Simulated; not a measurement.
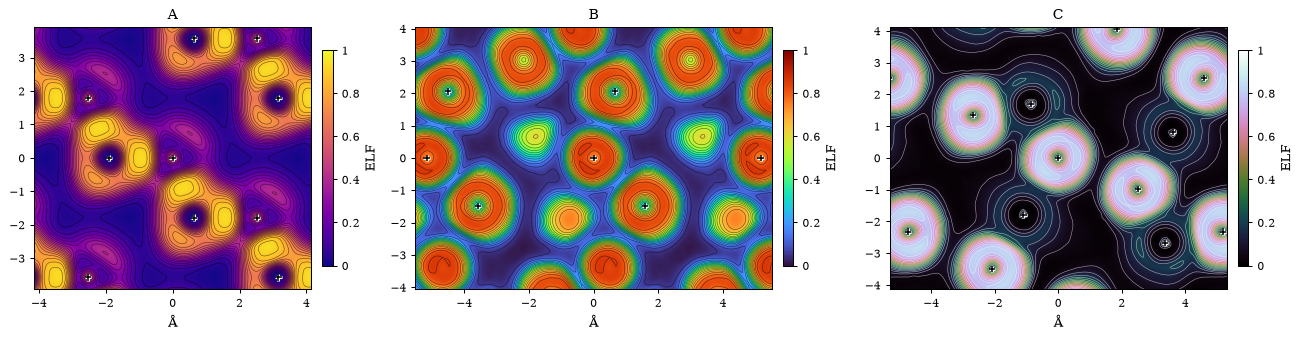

The electron localisation function of 3 systems, each on a plane through atoms (crosses mark nuclei in the plane).

The calculation used DFT PBE, scalar-relativistic, plane waves, PAW.

System 1: SiC, the (100) plane of the calculation cell. Space group F-43m; a cell that goes back to a database of computed crystals (as listed there, or changed since), not necessarily the ambient phase.

```yaml
crystal:
  lattice:
    - [-4.37973, -4.37973, 4.37973]
    - [4.37973, -4.37973, -4.37973]
    - [4.37973, 4.37973, 4.37973]
  atoms:
    - { symbol: Si, position: [0.25000, 0.75000, 0.25000] }
    - { symbol: Si, position: [0.00000, 0.75000, 0.50000] }
    - { symbol: Si, position: [0.50000, 0.50000, 0.25000] }
    - { symbol: Si, position: [0.25000, 0.50000, 0.50000] }
    - { symbol: Si, position: [0.00000, 0.50000, 0.75000] }
    - { symbol: Si, position: [0.75000, 0.75000, 0.75000] }
    - { symbol: Si, position: [0.50000, 0.75000, 0.00000] }
    - { symbol: Si, position: [0.00000, 0.00000, 0.25000] }
    - { symbol: Si, position: [0.75000, 0.25000, 0.25000] }
    - { symbol: Si, position: [0.50000, 0.25000, 0.50000] }
    - { symbol: Si, position: [0.25000, 0.25000, 0.75000] }
    - { symbol: Si, position: [0.00000, 0.25000, 0.00000] }
    - { symbol: Si, position: [0.75000, 0.50000, 0.00000] }
    - { symbol: Si, position: [0.75000, 0.00000, 0.50000] }
    - { symbol: Si, position: [0.50000, 0.00000, 0.75000] }
    - { symbol: Si, position: [0.25000, 0.00000, 0.00000] }
    - { symbol: C, position: [0.25000, 0.50000, 0.25000] }
    - { symbol: C, position: [0.00000, 0.50000, 0.50000] }
    - { symbol: C, position: [0.50000, 0.25000, 0.25000] }
    - { symbol: C, position: [0.25000, 0.25000, 0.50000] }
    - { symbol: C, position: [0.00000, 0.25000, 0.75000] }
    - { symbol: C, position: [0.75000, 0.50000, 0.75000] }
    - { symbol: C, position: [0.50000, 0.50000, 0.00000] }
    - { symbol: C, position: [0.00000, 0.75000, 0.25000] }
    - { symbol: C, position: [0.75000, 0.00000, 0.25000] }
    - { symbol: C, position: [0.50000, 0.00000, 0.50000] }
    - { symbol: C, position: [0.25000, 0.00000, 0.75000] }
    - { symbol: C, position: [0.00000, 0.00000, 0.00000] }
    - { symbol: C, position: [0.75000, 0.25000, 0.00000] }
    - { symbol: C, position: [0.75000, 0.75000, 0.50000] }
    - { symbol: C, position: [0.50000, 0.75000, 0.75000] }
    - { symbol: C, position: [0.25000, 0.75000, 0.00000] }
```

System 2: HfO2, the (011̄) plane of the conventional cell. Space group P2₁/c; a cell that goes back to a database of computed crystals (as listed there, or changed since), not necessarily the ambient phase.

```xyz
12
Lattice="5.1609 0.0000 -0.0053 0.0000 5.2121 0.0000 -0.8931 0.0000 5.2769" Properties=species:S:1:pos:R:3 pbc="T T T"
Hf    0.7904    2.3822    3.7365
Hf    3.0309    4.9883    4.1735
Hf    3.4774    2.8299    1.5350
Hf    1.2369    0.2238    1.0981
O     1.4459    3.8715    5.1513
O     2.3753    1.2654    2.7587
O     2.8219    1.3406    0.1203
O     1.8925    3.9467    2.5128
O     0.0352    1.7130    1.8382
O     4.6791    4.3190    0.7949
O     4.2326    3.4992    3.4333
O    -0.4113    0.8931    4.4767
```

System 3: Ga2O3, the (111) plane of the calculation cell. Space group C2/m; a cell that goes back to a database of computed crystals (as listed there, or changed since), not necessarily the ambient phase.

```
Ga O
1.0
    -4.82909   -1.54163   -5.71515
    -6.22706    4.62490   -0.00623
     1.39797    6.16653   -5.70892
Ga O
16 24
Cartesian
  -6.3639 6.1665 -7.5108
  -6.3639 3.0833 -7.5108
  -1.5348 1.5416 -1.7956
  -6.3639 9.2498 -7.5108
  -3.2943 0.0000 -3.9195
  -8.1234 7.7082 -9.6347
  -3.2943 6.1665 -3.9195
  -3.2943 3.0833 -3.9195
  -6.2360 4.6249 -4.5444
  -6.2360 1.5416 -4.5444
  -4.8380 4.6249 -10.2533
  -6.2360 7.7082 -4.5444
  -3.4222 1.5416 -6.8859
  -4.8202 4.6249 -1.1770
  -3.4222 7.7082 -6.8859
  -3.4222 4.6249 -6.8859
  -4.4207 6.1666 -7.1805
  -4.4207 3.0833 -7.1805
  -5.8187 6.1666 -1.4716
  -5.8187 3.0833 -1.4716
  -3.8395 6.1665 -9.9587
  -3.8395 3.0832 -9.9587
  -5.2374 6.1665 -4.2498
  -5.2374 3.0832 -4.2498
  -7.6014 4.6249 -3.2302
  -6.2034 7.7082 -8.9391
  -6.2034 4.6249 -8.9391
  -1.3743 3.0833 -3.2239
  -8.2839 6.1665 -8.2064
  -3.4548 4.6249 -2.4912
  -3.4548 1.5416 -2.4912
  -2.0568 4.6249 -8.2001
  -2.9454 7.7081 -5.0897
  -2.9454 4.6249 -5.0897
  -2.9454 1.5416 -5.0897
  -9.1724 3.0832 -5.0959
  -0.4857 6.1666 -6.3344
  -6.7128 7.7082 -6.3406
  -6.7128 4.6249 -6.3406
  -6.7128 1.5417 -6.3406
```

Question: Match each panel to its system.

Answer: Panel A is system 1, SiC: the plane holds Si and C. Si–C (1.90 Å): the ELF peaks at about 0.95 between the atoms; a shared electron pair. Panel B is system 2, HfO2: the plane holds Hf and O. Hf–O (2.16 Å): the ELF peaks at about 0.85 in the valence shell of O, 0.6 Å from its nucleus, and drops to about 0.15 between the two atoms; no localised pair shows between them. Panel C is system 3, Ga2O3: the plane holds Ga and O. Ga–O (1.86 Å): the ELF peaks at about 0.80 in the valence shell of O, 0.6 Å from its nucleus, and is about 0.40 at the midpoint.

Wall times: PBE single point (2 runs, 32 to 40 atoms), 1.6 to 9.2 s each; PBE cell relaxation (12 atoms), 34 s. They ran on 8 threads of Arm Neoverse V1. Launch command: `dft run input.yaml --threads 8 --pin off --max-ram 16384MiB --backend cpu --events-out ev --progress --plain --runs-dir out`. The times give a sense of scale, and aren't a controlled comparison. The hosts were shared, and the program was a development build.
